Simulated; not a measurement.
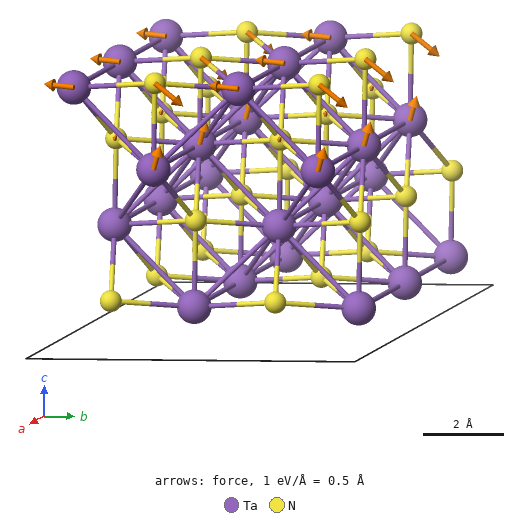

Starting geometry of a slab of composition TaN (cut from the P-6m2 phase) with the computed forces as orange arrows. A ball-and-stick model of the 3 × 2 repeat of the cell, outlined in the plane, without the vacuum, seen slightly off an axis.

Case: clean slab, lower half held. The slab is the (1 0 1) face of TaN. 4 atoms are held fixed.

Level of theory: DFT r2SCAN, scalar-relativistic, plane waves, PAW.

The input:
```yaml
crystal:
  lattice:
    - [2.9361543272, 0.0, 0.0]
    - [-1.4680771636, 3.8453577038, 0.0]
    - [0.0, 0.0, 23.0403695336]
  atoms:
    - { symbol: Ta, position: [0.4321940916, 0.8643881833, 0.3689176941] }
    - { symbol: "N", position: [0.71863291, 0.4372658199, 0.3827158316] }
    - { symbol: Ta, position: [0.1508270016, 0.3016540032, 0.4517065189] }
    - { symbol: "N", position: [0.4372658199, 0.8745316399, 0.4655046563] }
    - { symbol: Ta, position: [0.8694599116, 0.7389198231, 0.5344953437] }
    - { symbol: "N", position: [0.1558987299, 0.3117974598, 0.5482934811] }
    - { symbol: Ta, position: [0.5880928215, 0.1761856431, 0.6172841684] }
    - { symbol: "N", position: [0.8745316399, 0.7490632797, 0.6310823059] }
basis:
  ecutwfc: 500
kpoints:
  mp_grid: { grid: [10, 8, 1] }
hamiltonian:
  xc: r2scan
scf:
  occupations: { method: gaussian, width: 0.1 }
output:
  forces: true
  eigenvalues: true
  write_density: true
  write_potential: true
  elf: true
  volumetric_format: npy
relax:
  adjacent_minimum: "off"
  f_tol: 0.03
  max_steps: 70
  constraints: [{ sites: [0, 1, 2, 3] }]
efield:
  axis: 3
  dipole_correction: true
  ramp_width: 0.04
```

Run as
```bash
dft run input.yaml --threads 2 --pin off --max-ram 5120MiB --backend cpu --events-out ev --progress --plain --runs-dir out
```

What follows when this structure is relaxed?

It isn't relaxed: the largest force vector, on N8, is 1.87 eV/Å. The atoms end up moving mostly along the starting forces (cosine between the two patterns 0.86). The energy falls by 0.233 eV per cell of the calculation in 4 accepted moves (5 points after the start). The largest force component left free by the constraints goes from 1.6 to 0.03 eV/Å. The line search rejected the trial step at point 3 of the run, counted from 0. The largest move is that of N8, 0.16 Å at 62° to the normal (−c side). Largest moves by element: N 0.16 Å, Ta 0.06 Å. The cell doesn't change. Near-neighbour distances that change, for instance: Ta7–N8 2.226 → 2.418 Å, Ta7–N8 (another image) 2.226 → 2.074 Å, Ta5–N8 2.226 → 2.140 Å, Ta5–Ta7 2.936 → 2.873 Å. Among the angles between lasting bonds that change: Ta7–N8–Ta7 82.5° → 90.1°, Ta5–N8–Ta7 82.5° → 85.9°, Ta7–N8–Ta7 135.2° → 132.6°. Cost: 7 min on 2 threads of Arm Neoverse V2 (shared host), peak memory 1.3 GiB.
